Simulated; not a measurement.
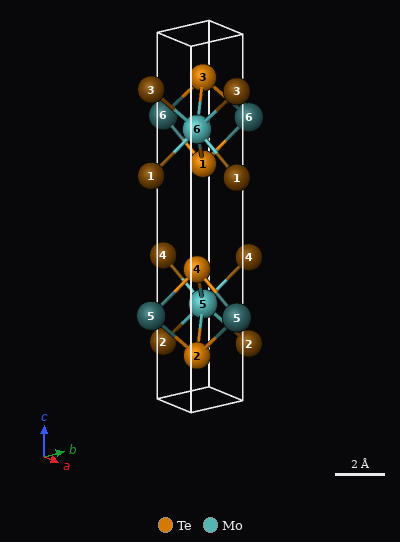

Figure 1. The structure (ball-and-stick view of the cell of the calculation, seen slightly off an axis; neighbours outside the cell are drawn fainter; atoms are numbered from 1 in the order of the input).

## Phonon calculation of MoTe₂ (part 1 of 2)

System: MoTe₂ (P6₃/mmc, 6 atoms in the cell).
Method: DFT PBE, scalar-relativistic, plane waves, PAW, no spin polarisation.

The structure derives from an entry of the Crystallography Open Database. It belongs to a series of runs on one base structure; here: zone-centre phonons and field response. Figures and captions count atoms from 1; the log counts them from 0 in places.

### The input
```yaml
crystal:
  lattice:
    - [3.5566381289, 0.0, 0.0]
    - [-1.7783190644, 3.0801389717, 0.0]
    - [0.0, 0.0, 15.3429242618]
  atoms:
    - { symbol: Te, position: [0.3333333333, 0.6666666667, 0.6321527508] }
    - { symbol: Te, position: [0.6666666667, 0.3333333333, 0.1321527508] }
    - { symbol: Te, position: [0.3333333333, 0.6666666667, 0.8678472492] }
    - { symbol: Te, position: [0.6666666667, 0.3333333333, 0.3678472492] }
    - { symbol: Mo, position: [0.3333333333, 0.6666666667, 0.25] }
    - { symbol: Mo, position: [0.6666666667, 0.3333333333, 0.75] }
basis:
  ecutwfc: 420
kpoints:
  mp_grid: { grid: [12, 12, 2] }
hamiltonian:
  xc: pbe
scf:
  occupations: { method: fixed }
output:
  eigenvalues: true
phonons:
  method: dfpt
  dielectric: true
  rigid_motions: translations
  raman: true
  eigenvectors: true
```

Machine: 2 threads of AMD EPYC (Zen 5), 32 GiB of memory available, shared host.

Run as:
```bash
dft run input.yaml --threads 2 --pin off --max-ram 6144MiB --backend cpu --events-out ev --progress --plain --runs-dir out
```

### Log
```
Engine: dft, x86_64-unknown-linux-gnu
Pseudopotentials: kind: paw
Pseudopotential: Te, paw, valence charge 16, recommended cutoff 420 eV (normal), Te.paw
Pseudopotential: Mo, paw, valence charge 14, recommended cutoff 420 eV (normal), Mo.paw
Functional definition: PBE
  parameter kappa = 0.804
  parameter beta = 0.06672455060314922
  exchange = pbe_x(kappa = kappa, mu = beta*pi^2/3)
  correlation = pbe_c(beta = beta)
Crystal: 6 atoms, lattice volume = 168.081 Å³
Basis set: ecut = 420 eV, 3237 PW (Γ), exchange–correlation on 48×48×216 points (8 copies of the dense FFT grid, shifted against one another)
Bands: 56, of which v1, the nominal top of the filled ones, is band 46 counted from 1 (45 counted from 0)
Symmetry: 24 space group operations
k-points: 86 of 288 (irreducible under 2 space group operations, time reversal used)
Non-local potential: Te, projectors of the file, l = 0: 2, l = 1: 2, l = 2: 2, l = 3: 2
Non-local potential: Mo, projectors of the file, l = 0: 3, l = 1: 2, l = 2: 2, l = 3: 1
PAW form: soft (Blöchl's): semilocal exchange-correlation on the pseudo side does not see the compensation charge
PAW one-centre angular grid: Te, 590 points (default); XC on 64 Gauss nodes
PAW one-centre angular grid: Mo, 590 points (default); XC on 64 Gauss nodes
Initial density: superposition of atomic densities (neutral atoms: chi_scale 0, normalization atom), corrected by the library's trained network
Initial wavefunctions: pseudopotential atomic-orbital guess
Functional: x = pbe(κ = 0.804, μ = 0.2195149727645171), c = pbe(β = 0.06672455060314922)
SCF iter   1: F=—  HF=-37833.472702 eV  |F-HF|=—  |Δ(HF+E_count)|=         —  Δρ=4.35e-3  dr2=1.92e-2  ethr=1.77e-3  ⟨swp⟩=5.0  Hψ=15055  notcnv=0  defer=627
preconditioner: auto → Resta (q_TF=auto, 2.468 Å⁻¹)  ε∞=6.6  [insulator: Δε(μ)=1.034 eV  Ē_g=7.276 eV  n_scr=54 (ndim 8)  ℏωp=17.2 eV  f_vac=0.115  ε∞_Penn≈6.6]
SCF iter   2: F=—  HF=-37833.479871 eV  |F-HF|=—  |Δ(HF+E_count)|=   7.17e-3  Δρ=2.52e-3  dr2=5.49e-3  ethr=2.09e-5  ⟨swp⟩=2.2  Hψ=7299  notcnv=0  defer=686
SCF iter   3: F=—  HF=-37833.482704 eV  |F-HF|=—  |Δ(HF+E_count)|=   2.83e-3  Δρ=1.22e-3  dr2=3.11e-3  ethr=5.97e-6  ⟨swp⟩=2.0  Hψ=5967  notcnv=0  defer=684
SCF iter   4: F=—  HF=-37833.483192 eV  |F-HF|=—  |Δ(HF+E_count)|=   4.88e-4  Δρ=1.52e-4  dr2=6.12e-5  ethr=3.38e-6  ⟨swp⟩=2.0  Hψ=5939  notcnv=0  defer=684
SCF iter   5: F=—  HF=-37833.483212 eV  |F-HF|=—  |Δ(HF+E_count)|=   2.01e-5  Δρ=5.77e-5  dr2=1.32e-5  ethr=6.65e-8  ⟨swp⟩=2.0  Hψ=6026  notcnv=0  defer=539
SCF iter   6: F=—  HF=-37833.483217 eV  |F-HF|=—  |Δ(HF+E_count)|=   4.70e-6  Δρ=1.78e-5  dr2=1.11e-6  ethr=1.43e-8  ⟨swp⟩=2.0  Hψ=5904  notcnv=0  defer=422
SCF iter   7: F=—  HF=-37833.483210 eV  |F-HF|=—  |Δ(HF+E_count)|=   7.13e-6  Δρ=5.52e-6  dr2=9.20e-8  ethr=1.21e-9  ⟨swp⟩=2.0  Hψ=6110  notcnv=0  defer=331
SCF iter   8: F=—  HF=-37833.483210 eV  |F-HF|=—  |Δ(HF+E_count)|=   1.48e-7  Δρ=1.21e-6  dr2=2.90e-9  ethr=1.00e-10  ⟨swp⟩=3.0  Hψ=8924  notcnv=0  defer=341
SCF iter   9: F=—  HF=-37833.483210 eV  |F-HF|=—  |Δ(HF+E_count)|=   1.12e-8  Δρ=4.32e-7  dr2=4.13e-10  ethr=3.15e-12  ⟨swp⟩=2.3  Hψ=8479  notcnv=0  defer=341
SCF iter  10: F=-37833.483210 eV  HF=-37833.483210 eV  |F-HF|=1.02e-10  |Δ(HF+E_count)|=   1.17e-9  Δρ=1.52e-7  dr2=6.66e-11  ethr=1.00e-12  ⟨swp⟩=15.4  Hψ=29012  notcnv=0
SCF 1 converged in 10 iterations: F = -37833.483210 eV  dr2 = 6.66e-11
  greatest PAW one-centre occupation: 0.998 electrons in one spin orbital (limit 2), on the Mo atom at site 5 (counted from 0), in its partial waves of l = 0
DFPT response loops at Γ: preconditioner auto → Resta (q_TF=auto, 2.468 Å⁻¹)  ε∞=7.7 (no band partly filled); β = 1.00, the filter's whole step (`scf.mixing.beta` (0.50) is not read by the response loops at its default; to damp them type it under 1.00, their step now; it binds the ground state too); Broyden in place of MSR1
── the response to a field inside a basis, on 14×14×4 k-points: an SCF that follows is theirs, and a resumed run solves both again ──
Bands: 47, of which v1, the nominal top of the filled ones, is band 46 counted from 1 (45 counted from 0)
k-points: 112
Initial density: handed on by an earlier stage of this run
Initial wavefunctions: pseudopotential atomic-orbital guess (no wavefunctions were taken with the density)
Eigensolver: Dense (112 Hₖ)
SCF iter   1: F=—  HF=-37833.217537 eV  |F-HF|=—  |Δ(HF+E_count)|=         —  Δρ=3.22e-4  dr2=8.60e-5  ethr=1.00e-1
preconditioner: auto → Resta (q_TF=auto, 2.468 Å⁻¹)  ε∞=10.0  [insulator: Δε(μ)=0.995 eV  Ē_g=5.724 eV  n_scr=54 (ndim 8)  ℏωp=17.2 eV  f_vac=0.118  ε∞_Penn≈10.0]
SCF iter   2: F=—  HF=-37833.217577 eV  |F-HF|=—  |Δ(HF+E_count)|=   3.97e-5  Δρ=1.86e-4  dr2=3.51e-5  ethr=9.35e-8
SCF iter   3: F=—  HF=-37833.217599 eV  |F-HF|=—  |Δ(HF+E_count)|=   2.26e-5  Δρ=5.07e-5  dr2=6.19e-6  ethr=3.81e-8
SCF iter   4: F=—  HF=-37833.217600 eV  |F-HF|=—  |Δ(HF+E_count)|=   6.11e-7  Δρ=3.04e-5  dr2=5.47e-6  ethr=6.72e-9
SCF iter   5: F=—  HF=-37833.217600 eV  |F-HF|=—  |Δ(HF+E_count)|=   3.72e-7  Δρ=1.13e-5  dr2=8.19e-7  ethr=5.95e-9
SCF iter   6: F=—  HF=-37833.217600 eV  |F-HF|=—  |Δ(HF+E_count)|=   2.17e-8  Δρ=2.80e-6  dr2=5.92e-8  ethr=8.91e-10
SCF iter   7: F=—  HF=-37833.217600 eV  |F-HF|=—  |Δ(HF+E_count)|=   1.70e-8  Δρ=6.38e-7  dr2=2.17e-9  ethr=6.44e-11
SCF iter   8: F=-37833.217600 eV  HF=-37833.217600 eV  |F-HF|=1.46e-11  |Δ(HF+E_count)|=  9.97e-10  Δρ=1.51e-7  dr2=5.56e-11  ethr=2.36e-12
SCF 1 converged in 8 iterations: F = -37833.217600 eV  dr2 = 5.56e-11
DFPT response loops at Γ: preconditioner auto → Resta (q_TF=auto, 2.468 Å⁻¹)  ε∞=7.8 (no band partly filled); β = 1.00, the filter's whole step (`scf.mixing.beta` (0.50) is not read by the response loops at its default; to damp them type it under 1.00, their step now; it binds the ground state too); Broyden in place of MSR1
DFPT response loops at Γ: mixed as the last ones told, above
SCF converged after 10 iterations
Free energy (F): -37833.483210 eV
Harris-Foulkes:  -37833.483210 eV  (|F-HF|=1.02e-10)
Internal energy: -37833.483210 eV  (E = F + TS)
E sigma→0 (E₀):  -37833.483210 eV
Fermi energy:    10.484394 eV
--- Per-component energies (eV) ---
  E_band       = -1312.282278
  E_kinetic    = 1605.459730
  E_local      = -9273.256693  (includes V_loc(G=0)·N_el)
  E_nonlocal   = -952.869780
  E_hartree    = 4996.603260
  E_xc         = -864.035358
  E_vxc        = -874.524867  (∫ρ·V_xc dr)
  E_paw        = -25053.801133  (= ΣΔE_a)
  E_vpaw       = -1810.296260  (= ΣTr[D̂ρ^β])
  E_aug_tail   = -0.000661  (compensation charges beyond the density's cutoff)
  E_ewald      = -8291.582575
  E_smearing   = -0.000000  (= −TS)
  E_closure    = 0.000000  (closes the sum)
  Σ components = -37833.483210   (vs F -37833.483210, Δ=0.00e0)
--- Band table (eV; the first three rows and the last of 86) ---
  k-point 0: bands = ["-50.2485", "-50.2485", "-26.0702", "-26.0702", "-26.0701", "-26.0701", "-26.0599", "-26.0599", "-26.0599", "-26.0599", "-26.0028", "-26.0028", "-26.0027", "-26.0027", "-25.9924", "-25.9924", "-25.9922", "-25.9922", "-25.9794", "-25.9791", "-25.9708", "-25.9705", "-24.3900", "-24.3900", "-24.2656", "-24.2656", "-24.2656", "-24.2656", "-2.1355", "-2.0437", "-1.2372", "-1.0875", "5.2302", "5.8044", "8.0575", "8.8031", "8.8031", "8.8069", "8.8069", "9.5470", "9.5664", "9.5664", "9.5752", "9.5752", "9.7243", "10.3449", "13.4547", "13.4547", "13.4924", "13.4924", "13.7072", "13.7072", "13.7789", "13.7789", "15.5886", "16.5936"]
  k-point 1: bands = ["-50.2485", "-50.2485", "-26.0701", "-26.0701", "-26.0701", "-26.0701", "-26.0599", "-26.0599", "-26.0599", "-26.0599", "-26.0027", "-26.0027", "-26.0027", "-26.0027", "-25.9923", "-25.9923", "-25.9923", "-25.9923", "-25.9792", "-25.9792", "-25.9706", "-25.9706", "-24.3900", "-24.3900", "-24.2656", "-24.2656", "-24.2656", "-24.2656", "-2.0929", "-2.0929", "-1.1594", "-1.1594", "5.4807", "5.4807", "8.6656", "8.6656", "8.8050", "8.8050", "8.8050", "8.8050", "9.5708", "9.5708", "9.5708", "9.5708", "10.2002", "10.2002", "13.4710", "13.4710", "13.4710", "13.4710", "13.7457", "13.7457", "13.7457", "13.7457", "16.1474", "16.1474"]
  k-point 2: bands = ["-50.2480", "-50.2480", "-26.0695", "-26.0695", "-26.0687", "-26.0687", "-26.0608", "-26.0608", "-26.0587", "-26.0587", "-26.0034", "-26.0032", "-26.0030", "-26.0029", "-25.9941", "-25.9940", "-25.9925", "-25.9924", "-25.9788", "-25.9785", "-25.9701", "-25.9698", "-24.3859", "-24.3859", "-24.2740", "-24.2740", "-24.2672", "-24.2671", "-2.0420", "-1.9508", "-1.1708", "-1.0240", "5.3347", "5.9064", "7.9832", "8.5901", "8.5964", "8.8788", "8.8845", "9.0161", "9.4401", "9.4509", "9.5667", "9.7412", "9.9728", "10.2906", "13.0938", "13.1064", "13.1922", "13.2730", "13.4986", "13.5244", "13.5852", "13.5854", "15.9249", "17.0334"]
  k-point 85: bands = ["-50.2407", "-50.2407", "-26.0728", "-26.0728", "-26.0563", "-26.0563", "-26.0516", "-26.0516", "-26.0477", "-26.0477", "-26.0170", "-26.0170", "-26.0103", "-26.0103", "-25.9996", "-25.9996", "-25.9960", "-25.9960", "-25.9730", "-25.9730", "-25.9606", "-25.9606", "-24.3688", "-24.3688", "-24.3289", "-24.3289", "-24.3099", "-24.3099", "-0.2281", "-0.2281", "0.1165", "0.1165", "5.9099", "5.9099", "6.3605", "6.3605", "7.2772", "7.2772", "7.6602", "7.6602", "7.8517", "7.8517", "9.0239", "9.0239", "10.1272", "10.1272", "11.8336", "11.8336", "12.1738", "12.1738", "12.5544", "12.5544", "14.0794", "14.0794", "15.8963", "15.8963"]
```

The PBE phonon run behind this took 21 min (wall time) on 2 threads of AMD EPYC 9R45 (Zen 5). The machine was shared with other jobs. The program was a development build.
